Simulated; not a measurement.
Cell and atoms:

```
Al Ru
1.0
     2.90185    0.00000    0.00000
     0.00000    2.90185    0.00000
     0.00000    0.00000    2.99160
Al Ru
1 1
Cartesian
  0.0000 0.0000 0.0000
  1.4509 1.4509 1.4958
```

Question: What would you see if this were drawn?

Answer: It has the composition AlRu. Strictly the space group is P4/mmm (No. 123, within 0.01 Å). It is a distorted form of a primitive cubic structure, space group Pm-3m (No. 221) within 0.25 Å: caesium chloride (CsCl, B2) type. It has 2 atoms to the cell (1 Al, 1 Ru).

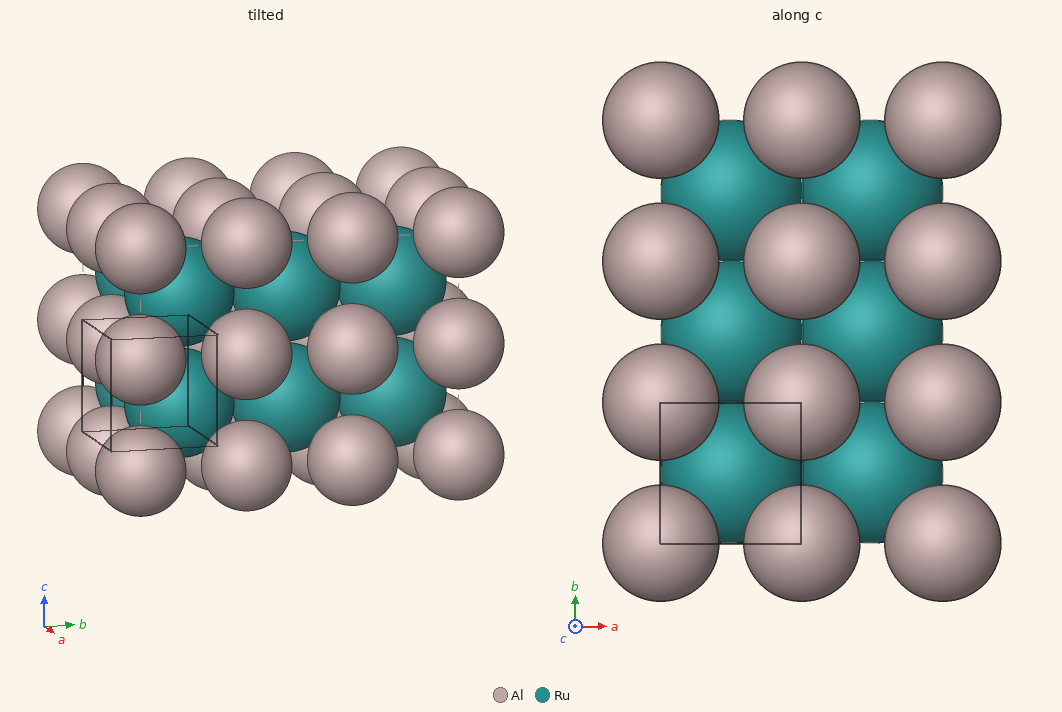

A space-filling picture of a crystal structure, seen slightly off an axis and along the c axis. The picture spans 2×3×2 cells, one unit cell being drawn with solid lines. Colours: aluminium light grey, ruthenium teal.

It derives from a structure as deposited in the Crystallography Open Database. The cell was then strained or its atoms displaced on purpose. It went into a calculation with the program.

At this level of theory the run's own cell isn't at rest (compressed, at 18 GPa), so its distances can differ from those at equilibrium, the more so the softer the solid.

Time and hardware: the PBE single point behind this (2 atoms in its input) took 3.4 s of wall time on one thread of Intel Xeon 6975P-C (Granite Rapids), with a peak memory of 0.42 GiB. The host was shared with other jobs. The program was a development build.
